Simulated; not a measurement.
The calculation's input:

```
crystal:
  lattice:
    - [3.8668725603, 0.0, 0.0]
    - [-1.9334362801, 3.3488098704, 0.0]
    - [0.0, 0.0, 5.3869617024]
  atoms:
    - { symbol: Te, position: [0.3333333333, 0.6666666667, 0.2670611197] }
    - { symbol: Te, position: [0.6666666667, 0.3333333333, 0.7329388803] }
    - { symbol: Pt, position: [0.0, 0.0, 0.0] }
basis:
  ecutwfc: 420
kpoints:
  mp_grid: { grid: [9, 9, 7] }
hamiltonian:
  xc: pbe
  dispersion: d3bj
scf:
  occupations: { method: gaussian, width: 0.1 }
output:
  forces: true
  stress: true
  eigenvalues: true
  write_density: true
  write_potential: true
  elf: true
  volumetric_format: npy
relax:
  adjacent_minimum: "off"
  f_tol: 0.01
  max_steps: 50
  cell: { fix: [a, b, gamma], stress_tol: 0.1 }
```

Launched as:

```sh
dft run input.yaml --threads 4 --pin off --max-ram 10240MiB --backend cpu --events-out ev --progress --plain --runs-dir out
```

Below, planes, directions and counts refer to the conventional cell (a = 3.87 Å, b = 3.87 Å, c = 5.39 Å, α = 90.00°, β = 90.00°, γ = 120.00°).

The fields are those of the run's last geometry, not of the input's.

Space group P-3m1; computed pressure about 5 GPa in this cell.

Method: DFT PBE+D3(BJ), scalar-relativistic, plane waves, PAW.

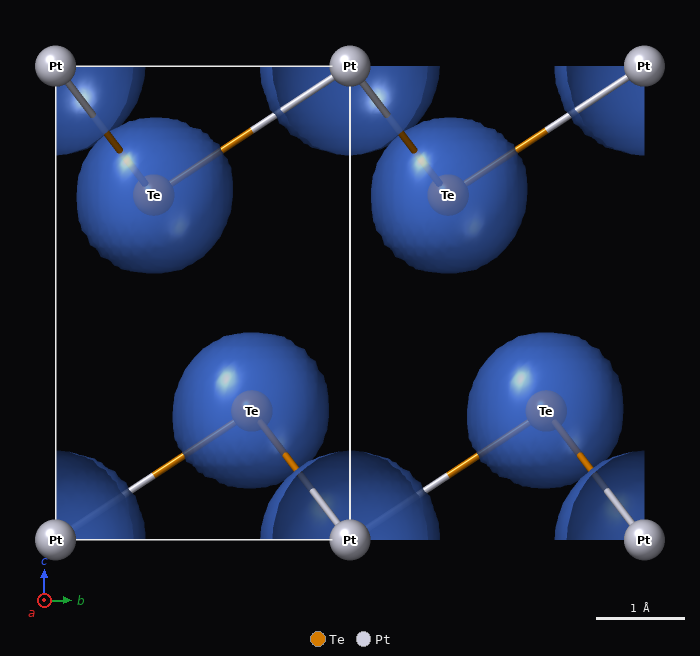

Te$_{2}$Pt. Isosurface of the valence electron density at 0.8 e/Å³ (blue), seen along the a axis. Sticks mark near contacts.

Core electrons are frozen (PAW), and the valence fields are smoothed inside the atomic spheres.

How is the density connected at this value?

Answer. At this value the density breaks into separate islands; it holds about 70 % of the electrons treated as valence (semicore included). It bridges none of the near contacts. It is pinched off along the sampled Te–Pt (2.67 Å) contacts. On the grid the lowest density along these lines, outside the cores, is 0.5 e/Å³ (Te–Pt, 2.67 Å).

Metal or insulator at this level of theory?

Answer. It has no gap at the Fermi level in this calculation; for some compounds with open d or f shells that is a failure of the functional, or of the magnetic order tried, and not a property.

Timing: the PBE+D3(BJ) cell relaxation behind this (3 atoms in its input) needed 15 s of wall time on 4 threads of Intel Xeon Platinum 8488C (Sapphire Rapids), with a peak memory of 0.52 GiB. The host was shared, so the time is rough. The program was a development build.
